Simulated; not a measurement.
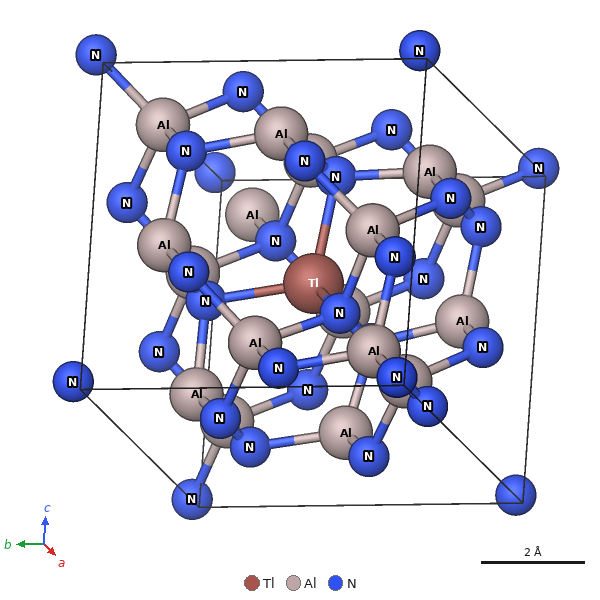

Ball-and-stick representation of a periodic structure, projected from a general direction. Atoms at the boundary of the supercell (the box) are drawn once for each face, edge or corner they touch. The host is AlN, in a cell of 36 sites, and the cell is neutral.

**What imperfection does the supercell contain?**

Thallium on an aluminium site (a substitutional impurity). It is bonded to four N in a tetrahedral arrangement at about 2.2 Å.

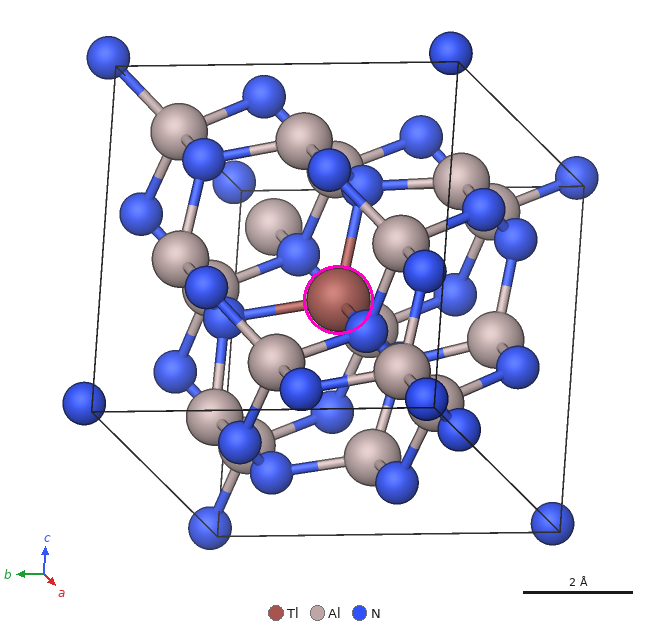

The same cell with a ring at the defect's site.

The atoms were relaxed in the host's cell with the program, DFT PBE, scalar-relativistic, plane waves, PAW.

Timing: the PBE relaxation behind this (36 atoms in its input) took 36 s (wall time) on 4 threads of Arm Neoverse V2, with a peak memory of 1.1 GiB. The machine was shared, and the program was a development build.
